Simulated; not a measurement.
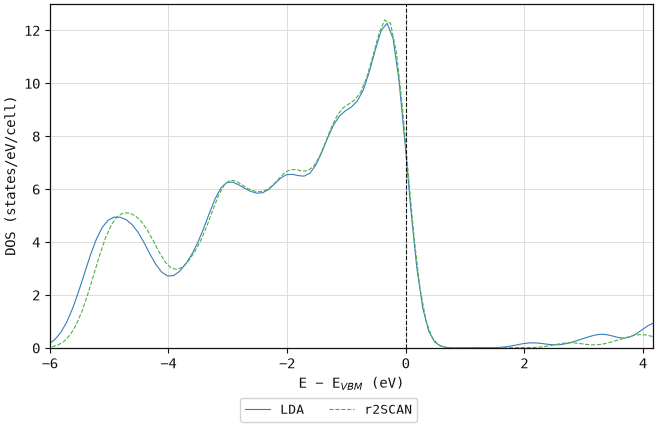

Total densities of states of corundum-type In2O3, space group R-3c (No. 167), 10 atoms in the primitive cell (a = 5.487 Å, c = 14.510 Å (hexagonal axes)), by two methods on the same cell. The DOS curves are built from the levels of the k mesh with Gaussians 0.55 eV wide, which also blur the band edges; ripples of that width can come from the mesh. Each is counted from its own valence-band top.

Q: What changes from one method to the other?

A: LDA gives a gap of 1.18 eV and r2SCAN gives a gap of 1.88 eV.

Settings. LDA: built-in PAW, no spin polarisation, no spin-orbit coupling, 6×6×6 k mesh, 420 eV cutoff, Fermi-Dirac smearing of 0.05 eV. r2SCAN: built-in PAW, no spin polarisation, no spin-orbit coupling, 6×6×6 k mesh, 500 eV cutoff, Fermi-Dirac smearing of 0.05 eV.

Gaps are the smallest over all k points computed. The PAW data sets were made with another functional. LDA, GGA and most meta-GGA functionals understate gaps. The usual form of In2O3 is bixbyite.

Wall times with 10 atoms in the input: LDA band structure, 10 s on 4 threads of Intel Xeon Platinum 8375C (Ice Lake); r2SCAN band structure, 16 s on 4 threads of Arm Neoverse V2. Each time covers all that its run computed. The hosts were shared, and the program was a development build.
